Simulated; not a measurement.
## Geometry relaxation, with input and output: C$_{10}$F (part 3 of 3)

The same run, continued: C$_{10}$F (slab, 11 atoms in the cell); DFT PBEsol, scalar-relativistic, plane waves, PAW, spin-polarised; cutoff 420 eV, 12×12×1 k-mesh, Gaussian smearing of 0.05 eV, collinear spins. The structure derives from an entry of the Crystallography Open Database. The input holds or restrains some coordinates. It belongs to a series of runs on one base structure; here: F put at a top C site.

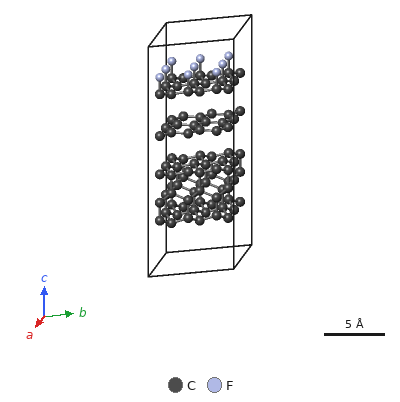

Fig. 1: The geometry at step 4 of the log (ball-and-stick view of the 3 × 3 repeat of the cell, with the vacuum cut short, seen slightly off an axis).

## Output, continued
```
--- Forces (eV/Å), atoms counted from 1 ---
  atom   1  C     -0.00000000    -0.00000000     3.39942832
  atom   2  C     -0.00000000     0.00000000    -4.21657753
  atom   3  C      0.00000000    -0.00000000     1.05136711
  atom   4  C      0.00000000     0.00000000    -2.25841915
  atom   5  C     -0.00000000     0.00000000     2.02930654
  atom   6  C      0.00000000     0.00000000     0.00106655
  atom   7  C      0.00000000    -0.00000000    -0.00171753
  atom   8  C      0.00000000     0.00000000    -0.00212662
  atom   9  C     -0.00000000     0.00000000     0.00011889
  atom  10  C      0.00000000    -0.00000000     0.00357183
  atom  11  F     -0.00000000     0.00000000    -0.00563937
  max |Σ_I F_I| component: 3.79e-4 eV/Å
--- Band table (eV; the first three rows and the last of 38) ---
  k-point 0 ↑: bands = ["-23.1849", "-20.1970", "-18.1952", "-17.5485", "-16.5167", "-15.6721", "-10.0768", "-7.0397", "-5.9073", "-5.3728", "-1.8256", "-1.8256", "-1.6269", "-1.6269", "-1.4075", "-1.4075", "-0.4782", "-0.3121", "-0.3121", "-0.0749", "0.6543", "0.6543", "0.9606", "0.9606", "2.8908", "6.6557", "7.1260", "7.1260", "7.6098", "8.2695", "8.8011", "9.1319", "9.1319", "9.5018", "9.5665"]
  k-point 1 ↑: bands = ["-23.1069", "-20.0243", "-18.0263", "-17.3883", "-16.3832", "-15.5121", "-9.9218", "-6.9233", "-5.7452", "-5.2290", "-2.5296", "-2.4773", "-2.0513", "-2.0489", "-1.9787", "-1.7347", "-1.1307", "-0.6463", "-0.2397", "-0.0786", "0.2864", "0.3864", "0.5157", "0.6352", "2.8977", "6.8282", "7.1441", "7.6301", "7.8233", "8.4915", "9.1203", "9.1908", "9.5652", "9.6856", "9.6981"]
  k-point 2 ↑: bands = ["-22.8876", "-19.5082", "-17.5217", "-16.9097", "-15.9837", "-15.0333", "-9.4717", "-6.6005", "-5.3057", "-4.8381", "-4.4082", "-4.0442", "-3.6581", "-2.9933", "-2.7872", "-2.6364", "-2.5018", "-1.5565", "-1.4217", "-0.7299", "-0.1199", "0.2309", "0.2569", "0.4062", "2.7418", "6.8658", "7.5012", "8.2887", "8.8018", "8.8324", "9.1932", "9.4690", "9.6412", "9.8154", "10.3380"]
  k-point 18 ↓: bands = ["-21.5347", "-13.3265", "-13.0067", "-11.3708", "-10.8197", "-10.7952", "-10.7684", "-10.5170", "-10.3587", "-9.7415", "-8.9336", "-8.8101", "-8.7015", "-8.3899", "-8.0000", "-6.2411", "-4.4198", "-4.2715", "-4.2646", "-2.4921", "-2.1201", "0.2618", "1.5030", "1.7607", "2.8843", "3.0437", "6.3975", "8.5218", "10.2174", "10.2719", "10.8444", "11.2873", "12.9238", "13.6484", "14.0812"]
--- Relaxed structure (7 steps of the walk, 7 accepted, 0 SCFs on fresh bases) ---
  F+E_penalty+E_count = -3259.92410184 eV   max|allowed force component| = 5.639e-3 eV/Å
  atoms:
    - { symbol: C, position: [0.33333333333333337, 0.6666666666666667, 0.30526909420000004] }
    - { symbol: C, position: [0.6666666666666667, 0.3333333333333333, 0.3240382868000001] }
    - { symbol: C, position: [0.6666666666666667, 0.3333333333333333, 0.37998524340000006] }
    - { symbol: C, position: [0.33333333333333337, 0.6666666666666667, 0.39875443600000005] }
    - { symbol: C, position: [0.33333333333333337, 0.6666666666666667, 0.4547013927000001] }
    - { symbol: C, position: [0.6666666666666667, 0.3333333333333333, 0.46874123279971214] }
    - { symbol: C, position: [0.6666666666666667, 0.3333333333333333, 0.5876302082034314] }
    - { symbol: C, position: [0.33333333333333337, 0.6666666666666667, 0.5878447861949334] }
    - { symbol: C, position: [0.33333333333333337, 0.6666666666666667, 0.7065508663148853] }
    - { symbol: C, position: [0.6666666666666667, 0.3333333333333333, 0.7180471982087278] }
    - { symbol: F, position: [0.6666666666666667, 0.3333333333333333, 0.7702618230706251] }
--- Löwdin populations: 11 sites ---
  site symbol       q [e]    m [muB]
     0      C      3.9506     0.8203
     1      C      4.0043    -0.0689
     2      C      3.9858     0.0910
     3      C      3.9794    -0.1143
     4      C      3.9918     0.0776
     5      C      3.9592    -0.7829
     6      C      3.9529     0.0245
     7      C      3.9572    -0.0185
     8      C      3.9572     0.4044
     9      C      3.7222    -0.0346
    10      F      7.2177     0.1032
  spilling = 0.006846 (of n_electrons = 47.000000)
```

## Trajectory as extended XYZ (Å, eV, eV/Å), 7 frames, from step=1 to step=7
```
11
Lattice="2.4988 0.0000 0.0000 -1.2494 2.1640 0.0000 0.0000 0.0000 27.8443" Properties=species:S:1:pos:R:3:forces:R:3 step=1 energy=-3258.08225
C     0.0000    1.4427    8.5000    0.0000   0.0000   3.3819
C     1.2494    0.7213    9.0226    0.0000   0.0000  -4.2124
C     1.2494    0.7213   10.5804    0.0000   0.0000   0.9737
C     0.0000    1.4427   11.1030    0.0000   0.0000  -2.5328
C     0.0000    1.4427   12.6608    0.0000   0.0000   1.5052
C     1.2494    0.7213   13.0178    0.0000   0.0000   0.8160
C     1.2494    0.7213   16.0481    0.0000   0.0000   0.0636
C     0.0000    1.4427   16.0568    0.0000   0.0000   0.0136
C     0.0000    1.4427   19.9377    0.0000   0.0000  -8.2567
C     1.2494    0.7213   19.9378    0.0000   0.0000  -1.6528
F     1.2494    0.7213   21.2778    0.0000   0.0000   9.9008
11
Lattice="2.4988 0.0000 0.0000 -1.2494 2.1640 0.0000 0.0000 0.0000 27.8443" Properties=species:S:1:pos:R:3:forces:R:3 step=2 energy=-3259.55888
C     0.0000    1.4427    8.5000    0.0000   0.0000   3.3989
C     1.2494    0.7213    9.0226    0.0000   0.0000  -4.2176
C     1.2494    0.7213   10.5804    0.0000   0.0000   1.0348
C     0.0000    1.4427   11.1030    0.0000   0.0000  -2.3219
C     0.0000    1.4427   12.6608    0.0000   0.0000   1.8970
C     1.2494    0.7213   13.0438    0.0000   0.0000   0.1966
C     1.2494    0.7213   16.2430    0.0000   0.0000   0.0322
C     0.0000    1.4427   16.2496    0.0000   0.0000  -0.0201
C     0.0000    1.4427   19.7916    0.0000   0.0000  -3.7210
C     1.2494    0.7213   19.9444    0.0000   0.0000   0.3939
F     1.2494    0.7213   21.3698    0.0000   0.0000   3.3310
11
Lattice="2.4988 0.0000 0.0000 -1.2494 2.1640 0.0000 0.0000 0.0000 27.8443" Properties=species:S:1:pos:R:3:forces:R:3 step=3 energy=-3259.91226
C     0.0000    1.4427    8.5000    0.0000   0.0000   3.3966
C     1.2494    0.7213    9.0226    0.0000   0.0000  -4.2156
C     1.2494    0.7213   10.5804    0.0000   0.0000   1.0599
C     0.0000    1.4427   11.1030    0.0000   0.0000  -2.2338
C     0.0000    1.4427   12.6608    0.0000   0.0000   2.0491
C     1.2494    0.7213   13.0548    0.0000   0.0000  -0.0818
C     1.2494    0.7213   16.2017    0.0000   0.0000  -0.0582
C     0.0000    1.4427   16.2032    0.0000   0.0000   0.0909
C     0.0000    1.4427   19.7043    0.0000   0.0000   0.2601
C     1.2494    0.7213   20.0255    0.0000   0.0000   0.1172
F     1.2494    0.7213   21.4957    0.0000   0.0000  -0.3823
11
Lattice="2.4988 0.0000 0.0000 -1.2494 2.1640 0.0000 0.0000 0.0000 27.8443" Properties=species:S:1:pos:R:3:forces:R:3 step=4 energy=-3259.92298
C     0.0000    1.4427    8.5000    0.0000   0.0000   3.3995
C     1.2494    0.7213    9.0226    0.0000   0.0000  -4.2167
C     1.2494    0.7213   10.5804    0.0000   0.0000   1.0502
C     0.0000    1.4427   11.1030    0.0000   0.0000  -2.2625
C     0.0000    1.4427   12.6608    0.0000   0.0000   2.0228
C     1.2494    0.7213   13.0512    0.0000   0.0000   0.0139
C     1.2494    0.7213   16.3693    0.0000   0.0000   0.0642
C     0.0000    1.4427   16.3791    0.0000   0.0000  -0.0688
C     0.0000    1.4427   19.6941    0.0000   0.0000  -0.0653
C     1.2494    0.7213   20.0050    0.0000   0.0000   0.1815
F     1.2494    0.7213   21.4687    0.0000   0.0000  -0.1190
11
Lattice="2.4988 0.0000 0.0000 -1.2494 2.1640 0.0000 0.0000 0.0000 27.8443" Properties=species:S:1:pos:R:3:forces:R:3 step=5 energy=-3259.92359
C     0.0000    1.4427    8.5000    0.0000   0.0000   3.3994
C     1.2494    0.7213    9.0226    0.0000   0.0000  -4.2165
C     1.2494    0.7213   10.5804    0.0000   0.0000   1.0512
C     0.0000    1.4427   11.1030    0.0000   0.0000  -2.2588
C     0.0000    1.4427   12.6608    0.0000   0.0000   2.0285
C     1.2494    0.7213   13.0517    0.0000   0.0000   0.0019
C     1.2494    0.7213   16.3644    0.0000   0.0000  -0.0313
C     0.0000    1.4427   16.3684    0.0000   0.0000   0.0283
C     0.0000    1.4427   19.6829    0.0000   0.0000  -0.0462
C     1.2494    0.7213   19.9965    0.0000   0.0000   0.1306
F     1.2494    0.7213   21.4572    0.0000   0.0000  -0.0847
11
Lattice="2.4988 0.0000 0.0000 -1.2494 2.1640 0.0000 0.0000 0.0000 27.8443" Properties=species:S:1:pos:R:3:forces:R:3 step=6 energy=-3259.92410
C     0.0000    1.4427    8.5000    0.0000   0.0000   3.3995
C     1.2494    0.7213    9.0226    0.0000   0.0000  -4.2166
C     1.2494    0.7213   10.5804    0.0000   0.0000   1.0514
C     0.0000    1.4427   11.1030    0.0000   0.0000  -2.2584
C     0.0000    1.4427   12.6608    0.0000   0.0000   2.0293
C     1.2494    0.7213   13.0518    0.0000   0.0000   0.0011
C     1.2494    0.7213   16.3621    0.0000   0.0000  -0.0017
C     0.0000    1.4427   16.3681    0.0000   0.0000  -0.0021
C     0.0000    1.4427   19.6734    0.0000   0.0000   0.0002
C     1.2494    0.7213   19.9935    0.0000   0.0000   0.0036
F     1.2494    0.7213   21.4474    0.0000   0.0000  -0.0055
11
Lattice="2.4988 0.0000 0.0000 -1.2494 2.1640 0.0000 0.0000 0.0000 27.8443" Properties=species:S:1:pos:R:3:forces:R:3 step=7 energy=-3259.92410
C     0.0000    1.4427    8.5000    0.0000   0.0000   3.3994
C     1.2494    0.7213    9.0226    0.0000   0.0000  -4.2166
C     1.2494    0.7213   10.5804    0.0000   0.0000   1.0514
C     0.0000    1.4427   11.1030    0.0000   0.0000  -2.2584
C     0.0000    1.4427   12.6608    0.0000   0.0000   2.0293
C     1.2494    0.7213   13.0518    0.0000   0.0000   0.0011
C     1.2494    0.7213   16.3621    0.0000   0.0000  -0.0017
C     0.0000    1.4427   16.3681    0.0000   0.0000  -0.0021
C     0.0000    1.4427   19.6734    0.0000   0.0000   0.0001
C     1.2494    0.7213   19.9935    0.0000   0.0000   0.0036
F     1.2494    0.7213   21.4474    0.0000   0.0000  -0.0056
```

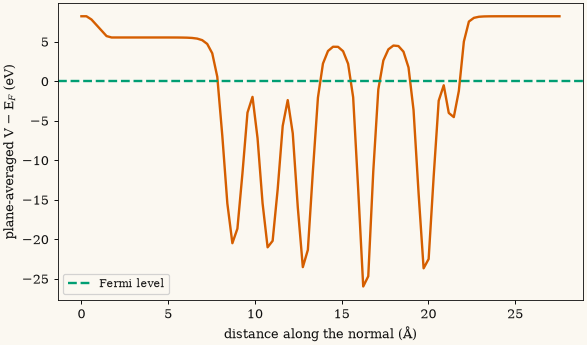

Fig. 2: Plane average of the electrostatic potential energy of an electron across the cell, from the Fermi level. The vacuum level lies 8.24 eV above the Fermi level on the upper side and 5.55 eV on the lower.

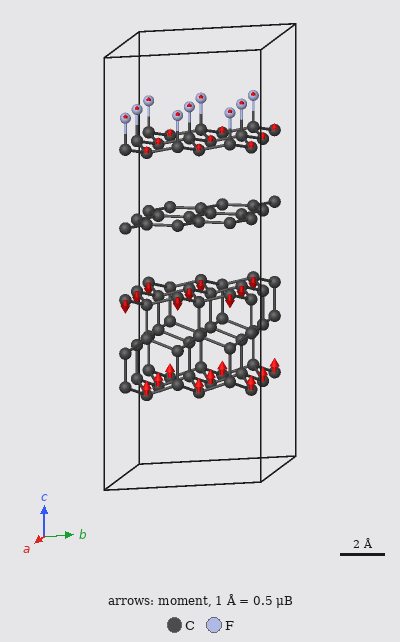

Fig. 3: Magnetic moments of the sites as red arrows (ball-and-stick view of the 3 × 3 repeat of the cell, with the vacuum cut short, seen slightly off an axis); small moments hardly show. The run is collinear, so the axis drawn is arbitrary. Site moments: C1 (0.34 μB); C6 (−0.32 μB); C9 (0.16 μB); F11 (0.08 μB); C4 (−0.06 μB). They are counted near the atoms and needn't add up to the moment of the cell. Atoms are counted from 1 in the order of the input.

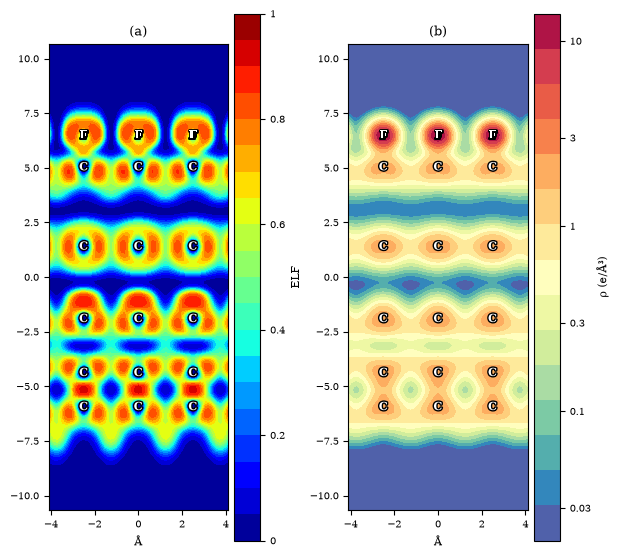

Fig. 4: (a) electron localisation function; (b) valence charge density (pseudo) on the (010) plane of the calculation cell, a cut from vacuum to vacuum. Atoms in the plane: C and F. C–F (1.45 Å): ρ is about 1.7 e/Å³ halfway; the ELF peaks at about 0.75 between the atoms (a polar covalent bond). The density dies away to nearly zero in the vacuum. In a PAW calculation such maps are meaningful between the atoms, not at the nuclei.

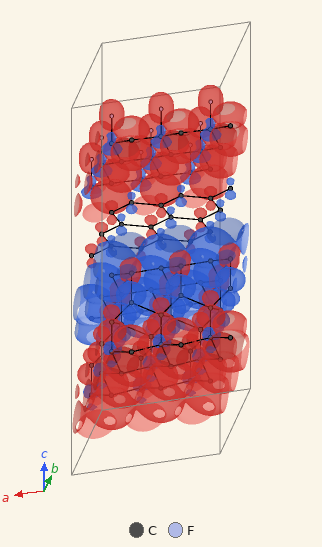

Fig. 5: Isosurfaces of the spin density at +0.015 (red) and −0.015 e/Å³ (blue), seen at an oblique angle. Sticks mark near contacts. The cell of the calculation (11 atoms) carries 0.5 μB net.

The run was set up as follows.

## The input
```yaml
crystal:
  lattice:
    - [2.4988149563, 0.0, 0.0]
    - [-1.2494074781, 2.1640372315, 0.0]
    - [0.0, 0.0, 27.8442861088]
  atoms:
    - { symbol: C, position: [0.3333333333, 0.6666666667, 0.3052690942] }
    - { symbol: C, position: [0.6666666667, 0.3333333333, 0.3240382868] }
    - { symbol: C, position: [0.6666666667, 0.3333333333, 0.3799852434] }
    - { symbol: C, position: [0.3333333333, 0.6666666667, 0.398754436] }
    - { symbol: C, position: [0.3333333333, 0.6666666667, 0.4547013927] }
    - { symbol: C, position: [0.6666666667, 0.3333333333, 0.4675208682] }
    - { symbol: C, position: [0.6666666667, 0.3333333333, 0.5763523093] }
    - { symbol: C, position: [0.3333333333, 0.6666666667, 0.5766645208] }
    - { symbol: C, position: [0.3333333333, 0.6666666667, 0.716043567] }
    - { symbol: C, position: [0.6666666667, 0.3333333333, 0.7160454443] }
    - { symbol: F, position: [0.6666666667, 0.3333333333, 0.7641702191], spin: 1.0 }
basis:
  ecutwfc: 420
kpoints:
  mp_grid: { grid: [12, 12, 1] }
hamiltonian:
  xc: pbesol
scf:
  occupations: { method: gaussian, width: 0.05 }
output:
  forces: true
  eigenvalues: true
  populations: true
  write_density: true
  write_potential: true
  elf: true
  volumetric_format: npy
magnetization:
  spin_polarized: true
relax:
  adjacent_minimum: "off"
  f_tol: 0.03
  max_steps: 70
  constraints: [{ sites: [0, 1, 2, 3, 4] }]
efield:
  axis: 3
  dipole_correction: true
  ramp_width: 0.04
```

Command:
```bash
dft run input.yaml --threads 2 --pin off --max-ram 5120MiB --backend cpu --events-out ev --progress --plain --runs-dir out
```

## Key numbers

- outcome: converged under the restraints of the input
- electrons treated: 47
- free energy: −3259.9241 eV
- work function, top face: 8.24 eV
- work function, bottom face: 5.55 eV
- Fermi energy: 1.492 eV
- gap on the k-point mesh: none (metallic)
- net moment of the cell: 0.50 μB
- integrated absolute moment: 2.27 μB
- final volume: 150.57 Å³
- work function (upper face): 8.24 eV
- largest force (length of the vector) at the end, held atoms and coordinates included: 4.217 eV/Å
- hardware: 2 threads of Intel Xeon (Granite Rapids), 192 GiB of memory available, shared host
- wall time: 96 s (CPU time 3.1 min)
- peak memory: 0.73 GiB

## Notes

The electronic state found may not be the lowest one. Notes on the run: the exchange-correlation potential is rough where the density is thin.
